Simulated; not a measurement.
System: EuCd₂Sb₂, space group P-3m1 (No. 164).

Structure:
```yaml
crystal:
  lattice:
    - [4.78599, 0.00000, 0.00000]
    - [-2.39300, 4.14479, 0.00000]
    - [0.00000, 0.00000, 7.75135]
  atoms:
    - { symbol: Cd, position: [0.66667, 0.33333, 0.36586] }
    - { symbol: Cd, position: [0.33333, 0.66667, 0.63414] }
    - { symbol: Eu, position: [0.00000, 0.00000, 0.00000] }
    - { symbol: Sb, position: [0.66667, 0.33333, 0.75442] }
    - { symbol: Sb, position: [0.33333, 0.66667, 0.24558] }
```

Computed with an electronic-structure code: plane-wave density functional theory, PAW datasets, Gaussian smearing 0.05 eV: magnetic starts at the geometry given; energies counted from the first row's state on a like mesh; signs (u up, d down) over the magnetic atoms in order. Level: PBE+U, collinear spin. Hubbard U_eff: Eu 6 eV.

- PAW set: soft_2
- wave cutoff: 420 eV
- k mesh of first row: 6×6×4

Key: 1 = ferromagnetic (signs u); 2 = no spin polarisation; 3 = small parallel starting moments (signs u).

Predict the energy relative to the first start of each magnetic start.

Among these starts the lowest are no. 1 and no. 3, which are equal within what the calculation resolves; no. 2 is 1760 meV/atom higher.

```tsv
magnetic start	energy relative to the first start (meV/atom)	largest moment (μB)	pressure (GPa)
no. 1	0	6.949	0.04
no. 2	1760	0.000	-0.98
no. 3	0	6.949	0.04
```

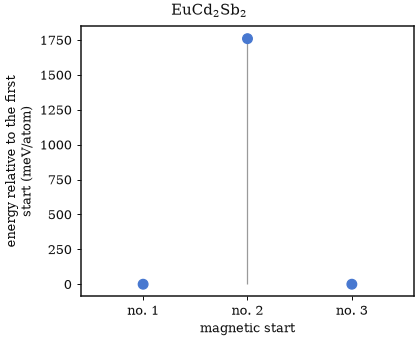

Wall time of the runs with 5 atoms in the input, where recorded: PBE+U single point (2 runs), 10 to 14 s each; PBE+U fixed-volume relaxation, 33 s. They ran on 4 threads of Arm Neoverse V2. Launch command: `dft run input.yaml --threads 4 --pin off --max-ram 7168MiB --backend cpu --events-out ev --progress --plain --runs-dir out`. This isn't a like-for-like benchmark. The hosts were shared, and the program was a development build.
